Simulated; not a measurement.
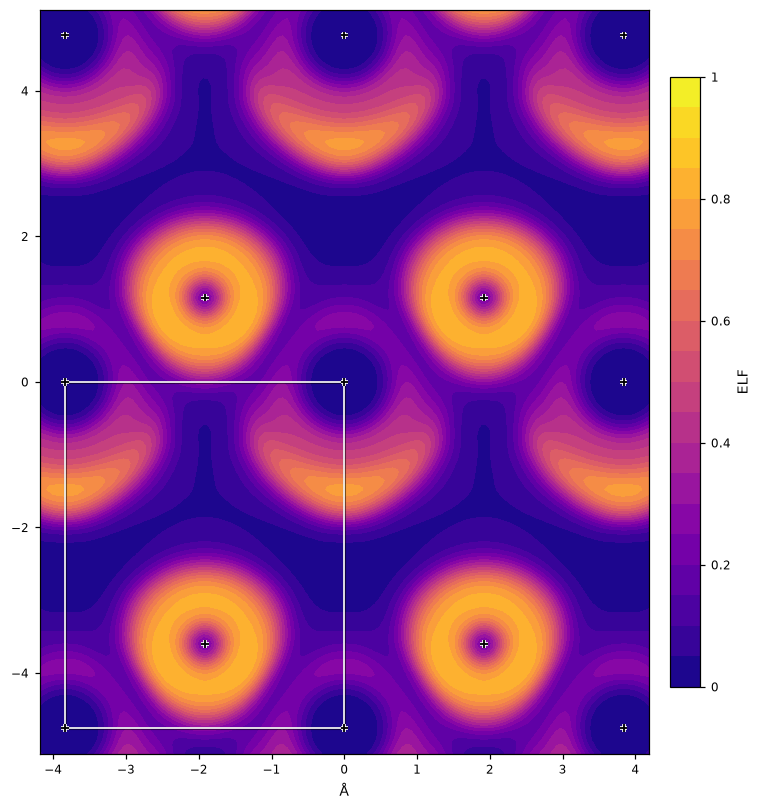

The ELF on a plane through atoms (crosses mark nuclei in the plane).

These are results of an electronic-structure code, DFT PBE+D3(BJ), scalar-relativistic, plane waves, PAW, not measurements.

Candidates:
A. SnO, a = 3.84 Å, b = 3.84 Å, c = 4.76 Å, α = 90.00°, β = 90.00°, γ = 90.00°. Space group P4/nmm.
B. Ge$_{24}$H$_{8}$CO (slab), a = 8.06 Å, b = 8.06 Å, c = 27.41 Å, α = 90.00°, β = 90.00°, γ = 90.00°. Relaxed with some atoms held in place (force components of up to 0.4 eV/Å remain on those).

Question: Which system is this?

Answer: Candidate A: SnO on the (010) plane of the conventional cell, which holds Sn and O. Sn–O (2.24 Å): the ELF peaks at about 0.85 in the valence shell of O, 0.6 Å from its nucleus, and is about 0.20 at the midpoint (no localised pair shows between them).

Time and hardware: of two timed runs behind this (inputs of 4 to 34 atoms), the shorter took 28 s of wall time and the longer 12 min, on 1 to 8 threads of Intel Xeon Platinum 8488C (Sapphire Rapids). The hosts were shared, and the program was a development build.
